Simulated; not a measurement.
A periodic structure is given below.

```cif
data_structure
_symmetry_space_group_name_H-M 'F d -3 m :1'
_symmetry_Int_Tables_number 227
_cell_length_a 6.7852
_cell_length_b 6.7852
_cell_length_c 6.7852
_cell_angle_alpha 90.000
_cell_angle_beta 90.000
_cell_angle_gamma 90.000
_cell_volume 312.38
loop_
_atom_site_label
_atom_site_type_symbol
_atom_site_symmetry_multiplicity
_atom_site_Wyckoff_symbol
_atom_site_fract_x
_atom_site_fract_y
_atom_site_fract_z
_atom_site_occupancy
Sn1 Sn 8 a 0.00000 0.50000 0.50000 1
```

Q: What structure is this?

A: The element is tin. The structure has Fd-3m (No. 227) symmetry and a face-centred cubic lattice. The structure type is diamond. The cell holds eight atoms. Around each Sn lie four Sn in a tetrahedral arrangement at 2.94 Å. The bonds build a three-dimensional framework.

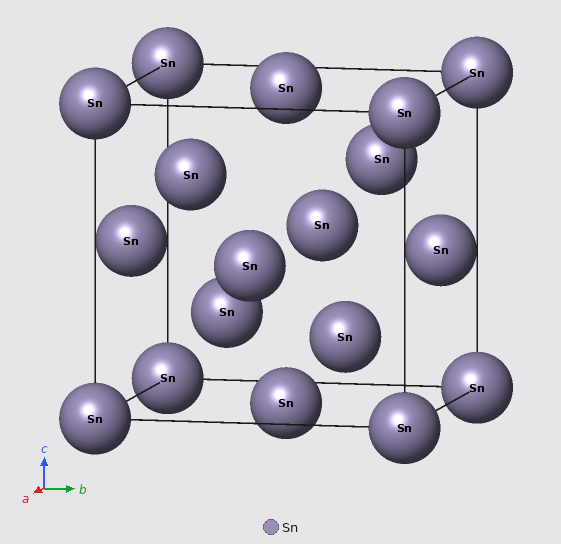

We look at a spheres-only model of the crystal slightly off an axis. The wireframe shows the conventional unit cell. Colours: tin purple.

The cell started as a structure based on an entry of the Crystallography Open Database. The cell was then strained or its atoms displaced on purpose. The program was used for an electronic-structure calculation on it.

A run of the PBE single point behind this (2 atoms in its input) needed 8.9 s (wall time) on one thread of Arm Neoverse V1. The command was `dft run input.yaml --threads 1 --pin off --max-ram 2560MiB --backend cpu --events-out ev --progress --plain --runs-dir out`. The host was shared with other jobs. The program was a development build.
